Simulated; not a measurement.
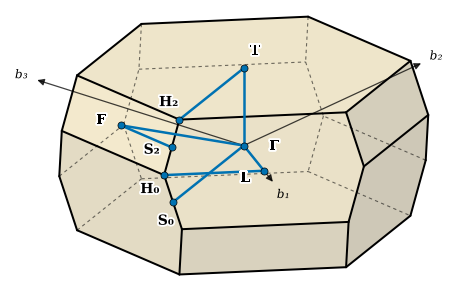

The figure shows the first Brillouin zone with its special points and a band path. Crystal: SrTe2Pb, the input geometry of an electronic-structure calculation (not necessarily at equilibrium); the starting structure was generated, so it need not be a known form of this composition. All values are computed from the atomic coordinates in the standard setting (tolerance 0.002 Å).

Labels and path follow the convention of Hinuma et al. (2017), as computed by seekpath; the arrows show the directions of the reciprocal primitive vectors b₁, b₂, b₃.

**Name the Bravais lattice of the crystal.**

A rhombohedral lattice (hR; extended symbol hR1). The zone is a truncated octahedron in its combinatorial type: 14 faces (6 with 4 edges, 8 with 6 edges), 36 edges, 24 vertices.

**In which order does the conventional band path visit the special points?**

Γ–T–H₂ | H₀–L–Γ–S₀ | S₂–F–Γ

Run time: the HSE06 single point behind this (4 atoms in its input) took 45 s (wall time) on 4 threads of Arm Neoverse V1. The host was shared with other jobs. The program was a development build.
